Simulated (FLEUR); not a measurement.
System: wurtzite AlN, space group P6_3mc, 4 atoms in the cell.

Space group P6_3mc (No. 186). a = 3.113 Å, b = 3.113 Å, c = 4.981 Å, α = 90.00°, β = 90.00°, γ = 120.00°
| atom | site | symmetry | x | y | z |
| --- | --- | --- | --- | --- | --- |
| Al | 2b | 3m. | 0.6667 | 0.3333 | 0.5000 |
| N | 2b | 3m. | 0.6667 | 0.3333 | 0.8800 |

Method: LDA, all-electron, no spin polarisation, no spin-orbit coupling, 10×10×6 k mesh (FLEUR MaX-R8.1 (later development tree)).

What will the band structure and density of states look like? The path is Γ–M–K–Γ–A–L–H–A|L–M|K–H.

The material is gapped. The gap along this path is 4.24 eV and direct: both edges lie at Γ. The top valence level at Γ is a single band, not degenerate (spin aside). The next level lies only 0.18 eV lower. The top valence band spans 2.4 eV and the lowest conduction band 3.1 eV. The direct gaps are 6.94 eV at A, 7.32 eV at K and 4.24 eV at Γ.

LDA, GGA and most meta-GGA functionals understate gaps.

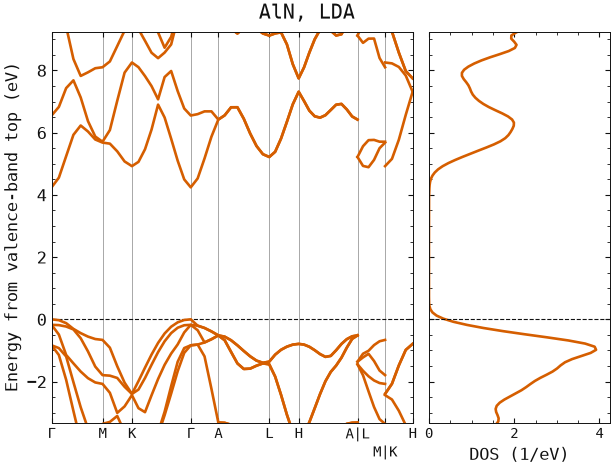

Band structure and density of states. Energies are counted from the top of the valence band. The DOS curve is built from the levels of the k mesh with Gaussians 0.55 eV wide, which also blur the band edges; ripples of that width can come from the mesh.

Cost: a run of the LDA band structure behind this (4 atoms in its input) took 21 min of wall time on one thread of Arm Neoverse N1. Command: `inpgen -f crystal.txt -profile fastHighL; fleur_MPI; fleur_MPI (bands)`. The host was shared with other jobs.
